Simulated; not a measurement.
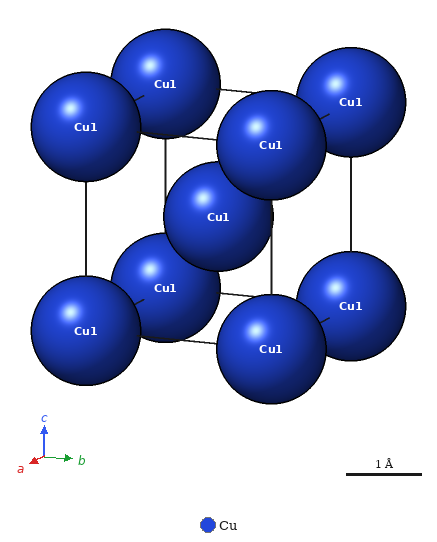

Figure 1. The structure as given in the input (spheres-only view of the cell 2 times as large as that of the calculation, set on its symmetry axes, seen slightly off an axis; atoms are numbered from 1 in the order of the input).

# What a change does: single-point calculation on Cu

System: Cu (I4/mmm, 1 atom in the cell).
Method of run 1: DFT PBEsol, scalar-relativistic, plane waves, PAW, PAW set soft_1, no spin polarisation.

The structure derives from an entry of the Crystallography Open Database. Text and figures count atoms from 1; the logs count them from 0 in places.

## Input file, run 1
```yaml
crystal:
  lattice:
    - [0.0, 1.9207024893, 1.4103718379]
    - [1.9207024893, 0.0, 1.4103718379]
    - [1.9207024893, 1.9207024893, 0.0]
  atoms:
    - { symbol: Cu, position: [0.0, 0.0, 0.0] }
basis:
  ecutwfc: 520.0
kpoints:
  mp_grid: { grid: [24, 24, 24] }
hamiltonian:
  xc: pbesol
  pseudopotentials: { kind: paw, paw: { folder: soft_1 } }
scf:
  occupations: { method: gaussian, width: 0.15 }
output:
  forces: true
  stress: true
  eigenvalues: true
```

Launched with:
```bash
dft run input.yaml --threads 1 --pin off --max-ram 2048MiB --backend cpu --events-out ev --progress --plain --runs-dir out
```

Hardware: 1 thread of Arm Neoverse N1, 98 GiB of memory available, shared host.

## Output, shortened to warnings, some set-up lines, iterations and results (run 1)
```
Warning: [file] the record states the generating functional pbe (its physics header spells it `PBE`), which answers neither for hamiltonian.xc's functional nor for the pbesol family's — results may be inconsistent (PPs are generated against a specific XC)
Basis set: ecut = 520 eV, 289 PW (Γ), exchange–correlation on 36×36×48 points (8 copies of the dense FFT grid, shifted against one another)
Symmetry: 16 space group operations
k-points: 1063 of 13824
Initial density: superposition of atomic densities (chi_scale 0.1, normalization cell)
[...]
SCF iter   1: F=—  HF=-6589.806979 eV  |F-HF|=—  |Δ(HF+E_count)|=         —  Δρ=3.03e-1  dr2=5.55e0  ethr=3.10e-3  ⟨swp⟩=5.0  Hψ=78251  notcnv=0
SCF iter   2: F=—  HF=-6588.719387 eV  |F-HF|=—  |Δ(HF+E_count)|=    1.09e0  Δρ=2.29e-2  dr2=4.09e-2  ethr=3.10e-3  ⟨swp⟩=2.5  Hψ=35753  notcnv=0  defer=384
SCF iter   3: F=—  HF=-6588.700772 eV  |F-HF|=—  |Δ(HF+E_count)|=   1.86e-2  Δρ=1.86e-2  dr2=2.51e-2  ethr=2.15e-4  ⟨swp⟩=2.8  Hψ=32379  notcnv=0  defer=384
SCF iter   4: F=—  HF=-6588.696638 eV  |F-HF|=—  |Δ(HF+E_count)|=   4.13e-3  Δρ=9.24e-4  dr2=4.55e-5  ethr=1.32e-4  ⟨swp⟩=1.0  Hψ=14661  notcnv=0  defer=384
SCF iter   5: F=—  HF=-6588.696651 eV  |F-HF|=—  |Δ(HF+E_count)|=   1.28e-5  Δρ=1.15e-4  dr2=1.81e-7  ethr=2.39e-7  ⟨swp⟩=2.0  Hψ=21120  notcnv=0  defer=384
SCF iter   6: F=—  HF=-6588.696652 eV  |F-HF|=—  |Δ(HF+E_count)|=   1.23e-6  Δρ=1.89e-5  dr2=5.62e-9  ethr=5.26e-10  ⟨swp⟩=7.1  Hψ=72690  notcnv=0
SCF iter   7: F=-6588.696652 eV  HF=-6588.696652 eV  |F-HF|=2.75e-10  |Δ(HF+E_count)|=   3.04e-8  Δρ=2.99e-6  dr2=5.84e-10  ethr=2.96e-11  ⟨swp⟩=3.1  Hψ=39712  notcnv=0
SCF 1 converged in 7 iterations: F = -6588.696652 eV  dr2 = 5.84e-10
SCF converged after 7 iterations
Free energy (F): -6588.696652 eV
Harris-Foulkes:  -6588.696652 eV  (|F-HF|=2.75e-10)
Internal energy: -6588.693001 eV  (E = F + TS)
E sigma→0 (E₀):  -6588.694826 eV
Entropy (-TS):   -0.003651 eV (-3.651 meV/atom)
Fermi energy:    19.031483 eV
--- Per-component energies (eV) ---
  E_band       = -322.393138
  E_kinetic    = 264.588125
  E_local      = -4266.971341  (includes V_loc(G=0)·N_el)
  E_nonlocal   = 890.909237
  E_hartree    = 1809.554403
  E_xc         = -69.907909
  E_vxc        = -90.644230  (∫ρ·V_xc dr)
  E_paw        = -1778.391334  (= ΣΔE_a)
  E_vpaw       = -739.386136  (= ΣTr[D̂ρ^β])
  E_aug_tail   = 0.000351  (compensation charges beyond the density's cutoff)
  E_ewald      = -3438.680737
  E_core_change = 0.206203  (= ΣΔE_core)
  E_smearing   = -0.003651  (= −TS)
  E_closure    = -0.000000  (closes the sum)
  Σ components = -6588.696652   (vs F -6588.696652, Δ=0.00e0)
--- Forces (eV/Å), atoms counted from 1 ---
  atom   1  Cu     0.00000000     0.00000000     0.00000000
  max |Σ_I F_I| component: 0.00e0 eV/Å
--- Stress (GPa, compression-positive) ---
       17.786231       0.000000       0.000000
        0.000000      17.786231      -0.000000
        0.000000      -0.000000      18.324457
  P = ⅓ Tr σ = 17.9656 GPa (179.656 kbar)
```

For run 2 the input was changed thus:
```diff
-basis:
-  ecutwfc: 520.0
+  dispersion: d3bj
+  convergence: { dr2_threshold: 1.0e-09 }
```

Predict how the results change.

The total energies belong to different models, so their difference says nothing on which is more stable or more accurate. The pressure goes from 17.97 to 8.75 GPa. The number of SCF iterations is the same. The plane waves at Γ go from 289 to 201.

## Output, shortened to warnings, some set-up lines, iterations and results (run 2)
```
Warning: [file] the record states the generating functional pbe (its physics header spells it `PBE`), which answers neither for hamiltonian.xc's functional nor for the pbesol family's — results may be inconsistent (PPs are generated against a specific XC)
Warning: output.stress: scf.convergence.dr2_threshold = 1e-9 eV is looser than the 1e-10 eV advised for a printed stress (1e-10 eV for each atom of the cell: 1). What an SCF threshold leaves in a stress goes as its square root, and in the free energy as the threshold itself, and one threshold admits the most on a small cell: of the crystals measured, under no hybrid functional and no lock of the …
Basis set: ecut = 420 eV, 201 PW (Γ), exchange–correlation on 32×32×40 points (8 copies of the dense FFT grid, shifted against one another)
Symmetry: 16 space group operations
k-points: 1063 of 13824
Initial density: superposition of atomic densities (chi_scale 0.1, normalization cell)
[...]
SCF iter   1: F=—  HF=-6590.397787 eV  |F-HF|=—  |Δ(HF+E_count)|=         —  Δρ=3.04e-1  dr2=5.57e0  ethr=3.10e-3  ⟨swp⟩=5.0  Hψ=70719  notcnv=0
SCF iter   2: F=—  HF=-6589.312730 eV  |F-HF|=—  |Δ(HF+E_count)|=    1.09e0  Δρ=2.28e-2  dr2=4.09e-2  ethr=3.10e-3  ⟨swp⟩=2.5  Hψ=35852  notcnv=0  defer=384
SCF iter   3: F=—  HF=-6589.294348 eV  |F-HF|=—  |Δ(HF+E_count)|=   1.84e-2  Δρ=1.90e-2  dr2=2.57e-2  ethr=2.15e-4  ⟨swp⟩=2.5  Hψ=31344  notcnv=0  defer=384
SCF iter   4: F=—  HF=-6589.290112 eV  |F-HF|=—  |Δ(HF+E_count)|=   4.24e-3  Δρ=7.84e-4  dr2=2.91e-5  ethr=1.35e-4  ⟨swp⟩=1.0  Hψ=14629  notcnv=0  defer=384
SCF iter   5: F=—  HF=-6589.290123 eV  |F-HF|=—  |Δ(HF+E_count)|=   1.08e-5  Δρ=1.26e-4  dr2=3.74e-7  ethr=1.53e-7  ⟨swp⟩=2.0  Hψ=20844  notcnv=0  defer=384
SCF iter   6: F=—  HF=-6589.290123 eV  |F-HF|=—  |Δ(HF+E_count)|=   3.43e-7  Δρ=1.70e-5  dr2=2.24e-8  ethr=1.97e-9  ⟨swp⟩=2.0  Hψ=20513  notcnv=0  defer=384
SCF iter   7: F=-6589.290123 eV  HF=-6589.290123 eV  |F-HF|=2.03e-10  |Δ(HF+E_count)|=   1.13e-8  Δρ=2.03e-6  dr2=2.56e-10  ethr=5.26e-12  ⟨swp⟩=4.2  Hψ=58662  notcnv=0
SCF 1 converged in 7 iterations: F = -6589.290123 eV  dr2 = 2.56e-10
SCF converged after 7 iterations
Free energy (F): -6589.290123 eV
Harris-Foulkes:  -6589.290123 eV  (|F-HF|=2.03e-10)
Internal energy: -6589.286477 eV  (E = F + TS)
E sigma→0 (E₀):  -6589.288300 eV
Entropy (-TS):   -0.003646 eV (-3.646 meV/atom)
Fermi energy:    19.037197 eV
--- Per-component energies (eV) ---
  E_band       = -322.260914
  E_kinetic    = 264.825218
  E_local      = -4266.233004  (includes V_loc(G=0)·N_el)
  E_nonlocal   = 889.819109
  E_hartree    = 1808.944524
  E_xc         = -69.961551
  E_vxc        = -90.714279  (∫ρ·V_xc dr)
  E_paw        = -1777.611752  (= ΣΔE_a)
  E_vpaw       = -737.849527  (= ΣTr[D̂ρ^β])
  E_aug_tail   = 0.001156  (compensation charges beyond the density's cutoff)
  E_ewald      = -3438.680737
  E_disp       = -0.595642  (pairwise vdW)
  E_core_change = 0.206203  (= ΣΔE_core)
  E_smearing   = -0.003646  (= −TS)
  E_closure    = 0.000000  (closes the sum)
  Σ components = -6589.290123   (vs F -6589.290123, Δ=0.00e0)
--- Forces (eV/Å), atoms counted from 1 ---
  atom   1  Cu     0.00000000     0.00000000     0.00000000
  max |Σ_I F_I| component: 0.00e0 eV/Å
--- Stress (GPa, compression-positive) ---
        8.573185       0.000000       0.000000
        0.000000       8.573185      -0.000000
        0.000000       0.000000       9.117539
  P = ⅓ Tr σ = 8.7546 GPa (87.546 kbar)
```

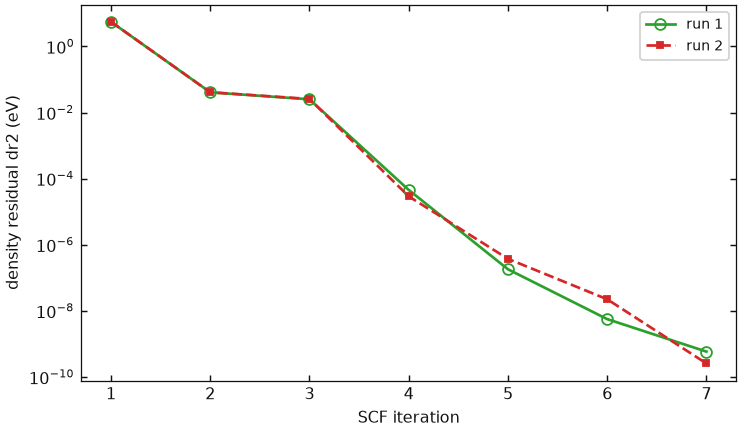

Figure 2. Convergence of the two runs: density residual dr2 against the SCF iteration. Run 1 takes 7 iterations in all, and run 2 takes 7.

## The two runs side by side

```tsv
quantity	run 1	run 2
outcome	converged	converged
free energy per atom (eV)	−6588.6967	−6589.2901
energy per atom, smearing taken to zero (eV)	−6588.6948	−6589.2883
gap on the mesh (eV)	0.00	0.00
pressure (GPa)	17.97	8.75
largest force (eV/Å)	0.000	0.000
SCF iterations	7	7
irreducible k-points	1063	1063
plane waves at Γ	289	201
wall time (shared host)	24 s	17 s
```

For run 1: Warnings: the PAW datasets were made with another functional. The cell is under a pressure of 18.0 GPa at this level, so it is not at its equilibrium volume. For run 2: Warnings: the PAW datasets were made with another functional; the SCF threshold is looser than advised for the printed stress. The cell is under a pressure of 8.8 GPa at this level, so it is not at its equilibrium volume.
